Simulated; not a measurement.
## Energy of MnSn2 along a shift of atoms along one path

System: MnSn2 (I-42m, 6 atoms in the cell).
Method: DFT PBEsol, scalar-relativistic, plane waves, PAW, spin-polarised.

The 5 runs differ only in the geometry, by a shift of atoms along one path in a fixed cell. The shift s is measured from run 3: Sn3 moves along the Cartesian direction (0.00, 0.00, 1.00), and Sn4, Sn5 and Sn6 with it in fixed proportion. The structure derives from an entry of the Crystallography Open Database.

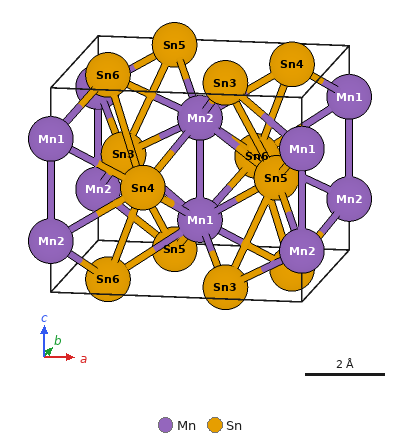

Figure 1. The structure of run 3 (ball-and-stick view of the cell 2 times as large as that of the calculation, set on its symmetry axes, seen slightly off an axis; atoms are numbered from 1 in the order of the input). An atom can appear more than once, as a periodic image.

## Input of run 3
```yaml
crystal:
  lattice:
    - [-3.2530275008, 3.2530275008, 2.6594351704]
    - [3.2530275008, -3.2530275008, 2.6594351704]
    - [3.2530275008, 3.2530275008, -2.6594351704]
  atoms:
    - { symbol: Mn, position: [0.75, 0.75, 0.0], spin: 2.44 }
    - { symbol: Mn, position: [0.25, 0.25, 0.0], spin: 2.44 }
    - { symbol: Sn, position: [0.1785813639, 0.6785813639, 0.8289612508] }
    - { symbol: Sn, position: [0.6503798869, 0.8214186361, 0.5] }
    - { symbol: Sn, position: [0.8496201131, 0.3496201131, 0.1710387492] }
    - { symbol: Sn, position: [0.3214186361, 0.1503798869, 0.5] }
basis:
  ecutwfc: 420
kpoints:
  mp_grid: { grid: [12, 12, 12] }
hamiltonian:
  xc: pbesol
scf:
  occupations: { method: gaussian, width: 0.15 }
output:
  forces: true
  stress: true
  eigenvalues: true
  populations: true
magnetization:
  spin_polarized: true
```

Command:
```bash
dft run input.yaml --threads 2 --pin off --max-ram 5120MiB --backend cpu --events-out ev --progress --plain --runs-dir out
```

Run 4 differs from it as follows:
```diff
-    - { symbol: Sn, position: [0.1785813639, 0.6785813639, 0.8289612508] }
-    - { symbol: Sn, position: [0.6503798869, 0.8214186361, 0.5] }
-    - { symbol: Sn, position: [0.8496201131, 0.3496201131, 0.1710387492] }
-    - { symbol: Sn, position: [0.3214186361, 0.1503798869, 0.5] }
+    - { symbol: Sn, position: [0.206782841, 0.706782841, 0.8289612508] }
+    - { symbol: Sn, position: [0.6221784098, 0.793217159, 0.5] }
+    - { symbol: Sn, position: [0.8778215902, 0.3778215902, 0.1710387492] }
+    - { symbol: Sn, position: [0.293217159, 0.1221784098, 0.5] }
```

## Results, with one run withheld

```csv
run,shift s of Sn3 (Å),"free energy per atom, from the lowest run given (meV)",pressure (GPa),force along the path (eV/Å)
1,−0.3750,134.29,4.91,6.218
2,−0.2250,25.06,1.16,2.719
3,0.0000,0.00,0.22,−1.313
4,0.1500,?,?,?
5,0.1875,98.58,3.73,−5.225
```

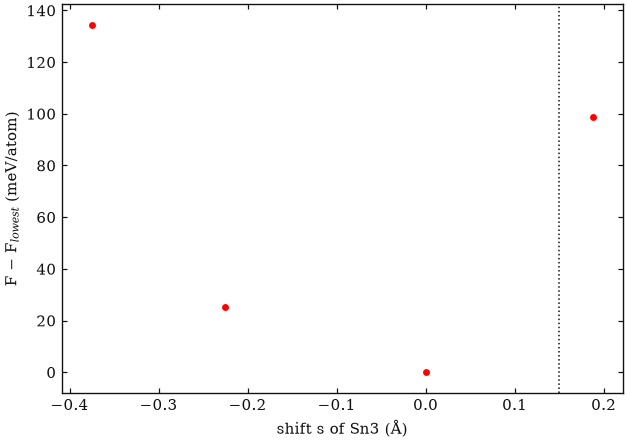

Figure 2. Free energy per atom of the runs given; the dotted line marks run 4.

Estimate the energy of run 4 from the others.

A quadratic polynomial in the coordinate, fitted to the 4 runs given, misses them by at most 1.20 meV per atom. With x = s + 0.1031, it reads F = −8.4902 − 91.55 x + 1587.5 x² (meV per atom). At run 4 it gives 70.03 meV per atom, and the run itself gives 68.79. The slope of the fit gives a force −dF/ds of −4.272 eV/Å along the path (summed over the atoms that move), and the printed forces give −4.319 eV/Å. The fit has its minimum at s = −0.0743 Å. The fit misses that run by 1.24 meV per atom.

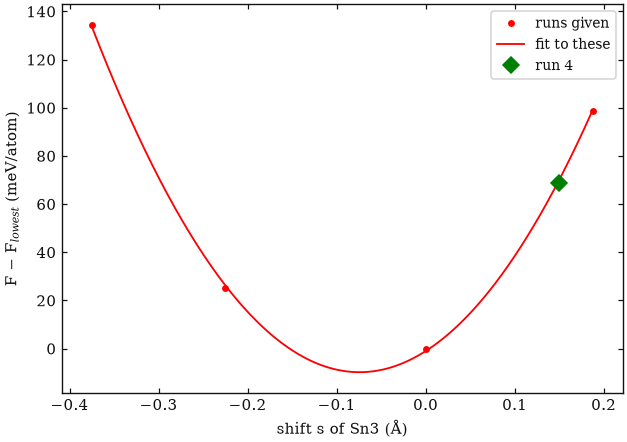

Figure 3. The fit and the withheld run.

## Output, shortened to warnings, some set-up lines, iterations and results (run 4)
```
Basis set: ecut = 420 eV, 2169 PW (Γ), exchange–correlation on 72×72×72 points (8 copies of the dense FFT grid, shifted against one another)
Symmetry: 8 space group operations
k-points: 163 of 1728 (time reversal used)
Initial density: superposition of atomic densities (chi_scale 0.1, normalization cell)
[...]
SCF iter   1: F=—  HF=-31534.844697 eV  |F-HF|=—  |Δ(HF+E_count)|=         —  Δρ=2.12e-2 (↑1.83e-2 ↓2.12e-2)  dr2=2.37e0  dr2_m=1.16e-1  M=4.264 μB ∫|m|=4.988 μB  β_m=0.30  …
SCF iter   2: F=—  HF=-31535.079391 eV  |F-HF|=—  |Δ(HF+E_count)|=   2.35e-1  Δρ=1.63e-2 (↑1.62e-2 ↓1.63e-2)  dr2=2.52e0  dr2_m=7.29e-2  M=4.308 μB ∫|m|=5.101 μB  β_m=0.65  …
SCF iter   3: F=—  HF=-31536.242262 eV  |F-HF|=—  |Δ(HF+E_count)|=    1.16e0  Δρ=1.41e-2 (↑1.41e-2 ↓1.37e-2)  dr2=2.30e0  dr2_m=1.29e-2  M=4.233 μB ∫|m|=5.090 μB  β_m=0.82  …
SCF iter   4: F=—  HF=-31536.216331 eV  |F-HF|=—  |Δ(HF+E_count)|=   2.59e-2  Δρ=3.21e-3 (↑3.21e-3 ↓3.20e-3)  dr2=1.16e-1  dr2_m=1.19e-3  M=4.053 μB ∫|m|=4.964 μB  β_m=0.85  …
SCF iter   5: F=—  HF=-31536.228830 eV  |F-HF|=—  |Δ(HF+E_count)|=   1.25e-2  Δρ=8.74e-3 (↑7.41e-3 ↓8.74e-3)  dr2=3.08e-1  dr2_m=9.68e-4  M=4.059 μB ∫|m|=5.010 μB  β_m=0.85  …
SCF iter   6: F=—  HF=-31536.322084 eV  |F-HF|=—  |Δ(HF+E_count)|=   9.33e-2  Δρ=2.06e-3 (↑2.06e-3 ↓7.70e-4)  dr2=5.36e-3  dr2_m=1.20e-3  M=4.158 μB ∫|m|=5.145 μB  β_m=0.84  …
SCF iter   7: F=—  HF=-31536.320009 eV  |F-HF|=—  |Δ(HF+E_count)|=   2.07e-3  Δρ=5.61e-4 (↑3.91e-4 ↓5.61e-4)  dr2=5.16e-4  dr2_m=1.75e-4  M=4.157 μB ∫|m|=5.153 μB  β_m=0.92  …
SCF iter   8: F=—  HF=-31536.320145 eV  |F-HF|=—  |Δ(HF+E_count)|=   1.37e-4  Δρ=1.22e-4 (↑1.22e-4 ↓6.73e-5)  dr2=6.21e-5  dr2_m=1.18e-6  M=4.162 μB ∫|m|=5.163 μB  β_m=0.96  …
SCF iter   9: F=—  HF=-31536.320140 eV  |F-HF|=—  |Δ(HF+E_count)|=   5.64e-6  Δρ=5.41e-5 (↑2.35e-5 ↓5.41e-5)  dr2=1.28e-5  dr2_m=3.36e-7  M=4.162 μB ∫|m|=5.164 μB  β_m=0.98  …
SCF iter  10: F=—  HF=-31536.320141 eV  |F-HF|=—  |Δ(HF+E_count)|=   1.59e-6  Δρ=2.73e-5 (↑2.73e-5 ↓1.65e-5)  dr2=2.21e-6  dr2_m=3.65e-8  M=4.162 μB ∫|m|=5.163 μB  β_m=0.89  …
SCF iter  11: F=—  HF=-31536.320141 eV  |F-HF|=—  |Δ(HF+E_count)|=   4.90e-7  Δρ=5.43e-6 (↑5.43e-6 ↓3.96e-6)  dr2=1.25e-7  dr2_m=1.14e-9  M=4.161 μB ∫|m|=5.163 μB  β_m=0.94  …
SCF iter  12: F=—  HF=-31536.320141 eV  |F-HF|=—  |Δ(HF+E_count)|=   1.84e-8  Δρ=7.50e-7 (↑7.50e-7 ↓6.95e-7)  dr2=2.72e-9  dr2_m=1.30e-11  M=4.161 μB ∫|m|=5.163 μB  β_m=0.97  …
SCF iter  13: F=-31536.320141 eV  HF=-31536.320141 eV  |F-HF|=7.49e-10  |Δ(HF+E_count)|=  4.84e-10  Δρ=4.09e-7 (↑4.09e-7 ↓3.29e-7)  dr2=7.93e-10  dr2_m=3.07e-12  M=4.161 μB …
SCF 1 converged in 13 iterations: F = -31536.320141 eV  dr2 = 7.93e-10
SCF converged after 13 iterations
Magnetization: 4.1614 μB (45.0807 up, 40.9193 down)
Absolute magnetization: 5.1769 μB (∫|ρ↑−ρ↓|, with the PAW one-centre terms)
Spin contamination: 0.2853 ħ² per cell (⟨S²⟩ above its minimum at these occupations)
Per-site moments (μB) at R_I (Å): [(2.2400774478462306, 1.09701700779), (2.2400774478462293, 1.09701700779), (-0.05554886415214992, 1.101509627802299), (-0.05554886415215027, 1.101509627802299), (-0.05554886415214996, 1.101509627802299), (-0.055548864152150206, 1.101509627802299)]
Free energy (F): -31536.320141 eV
Harris-Foulkes:  -31536.320141 eV  (|F-HF|=7.49e-10)
Internal energy: -31536.285689 eV  (E = F + TS)
E sigma→0 (E₀):  -31536.302915 eV
Entropy (-TS):   -0.034451 eV (-5.742 meV/atom)
Fermi energy:    14.718215 eV
--- Per-component energies (eV) ---
  E_band       = -583.057986
  E_kinetic    = 1374.660775
  E_local      = -6995.883959  (includes V_loc(G=0)·N_el)
  E_nonlocal   = 370.245519
  E_hartree    = 3692.180858
  E_xc         = -1747.246084
  E_vxc        = -684.437476  (∫ρ·V_xc dr)
  E_paw        = -18811.869083  (= ΣΔE_a)
  E_vpaw       = -2032.002859  (= ΣTr[D̂ρ^β])
  E_aug_tail   = -0.000021  (compensation charges beyond the density's cutoff)
  E_ewald      = -9419.852354
  E_core_change = 1.478660  (= ΣΔE_core)
  E_smearing   = -0.034451  (= −TS)
  E_closure    = -0.000000  (closes the sum)
  Σ components = -31536.320141   (vs F -31536.320141, Δ=0.00e0)
--- Forces (eV/Å), atoms counted from 1 ---
  atom   1  Mn    -0.00000000     0.00000000     0.00000000
  atom   2  Mn     0.00000000    -0.00000000     0.00000000
  atom   3  Sn     0.17854947     0.17854947    -1.07984136
  atom   4  Sn    -0.17854947     0.17854947     1.07984136
  atom   5  Sn    -0.17854947    -0.17854947    -1.07984136
  atom   6  Sn     0.17854947    -0.17854947     1.07984136
  max |Σ_I F_I| component: 2.22e-16 eV/Å
--- Stress (GPa, compression-positive) ---
        2.441040      -0.000000       0.000000
        0.000000       2.441040       0.000000
        0.000000       0.000000       3.268218
  P = ⅓ Tr σ = 2.7168 GPa (27.168 kbar)
--- Löwdin populations: 6 sites ---
  site symbol       q [e]    m [muB]
     0     Mn     14.5905     2.3783
     1     Mn     14.5905     2.3783
     2     Sn     14.1058    -0.1483
     3     Sn     14.1058    -0.1483
     4     Sn     14.1058    -0.1483
     5     Sn     14.1058    -0.1483
  spilling = 0.004604 (of n_electrons = 86.000000)
```

Time and hardware: 5 timed runs behind this (PBEsol single point; inputs of 6 atoms) needed 56 to 60 s of wall time each (median 58 s), on 2 threads of AMD EPYC 9R45 (Zen 5). The hosts were shared, so the times are rough. The program was a development build.
